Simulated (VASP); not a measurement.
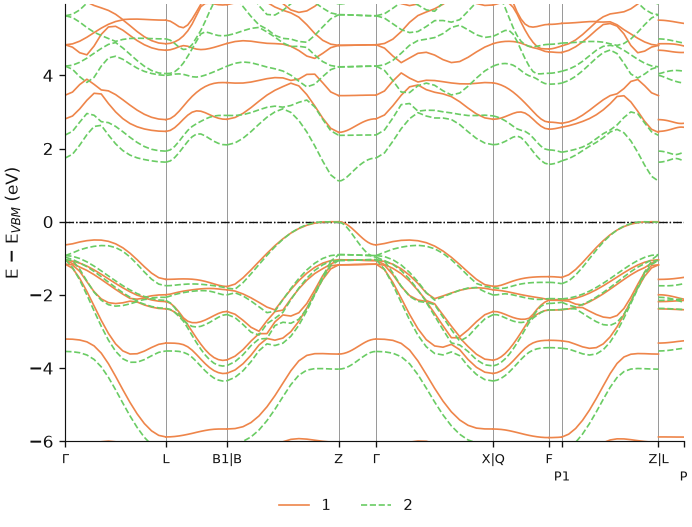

Band structures of GaSe, space group R3m, 4 atoms in the primitive cell (a = 3.774 Å, c = 26.114 Å (hexagonal axes)), by two methods on the same cell. Each is counted from its own valence-band top.

Q: Which curve is which? The methods: TB-mBJ, LDA.

A: 1 is TB-mBJ; 2 is LDA. TB-mBJ gives a gap of 2.44 eV along the path and LDA gives a gap of 1.11 eV along the path.

Settings. TB-mBJ: VASP PAW PBE potentials, release 64 (Se, Ga_d), no spin polarisation, no spin-orbit coupling, 8×8×8 k mesh, 520 eV cutoff, Gaussian smearing of 0.02 eV (VASP). LDA: VASP PAW LDA potentials, release 64 (Se, Ga_d), no spin polarisation, no spin-orbit coupling, 8×8×8 k mesh, 520 eV cutoff, Gaussian smearing of 0.02 eV (VASP).

In reduced coordinates of the cell that was run, L is (0.5, 0, 0), B1 is (0.5, 0.177, −0.177), B is (0.823, 0.5, 0.177), Z is (0.5, 0.5, 0.5), X is (0.339, 0, −0.339), Q is (0.661, 0.339, 0), F is (0.5, 0.5, 0), P1 is (0.661, 0.661, 0.177) and P is (0.823, 0.339, 0.339). Spin-orbit coupling is left out, which matters for Se. Most measured crystals of this composition in the Crystallography Open Database have another space group (No. 187). LDA, GGA and most meta-GGA functionals understate gaps. TB-mBJ: the PAW data sets were made with another functional. TB-mBJ: this is a model potential built to give gaps, with no total energy.

Wall times with 4 atoms in the input: LDA band structure, 14 min; TB-mBJ band structure, 44 min. They ran on one MPI rank of Intel Xeon 6975P-C (Granite Rapids). Launch command: `mpirun -np 1 vasp_std > vasp.out`. Each time covers all that its run computed. The hosts were shared with other jobs.
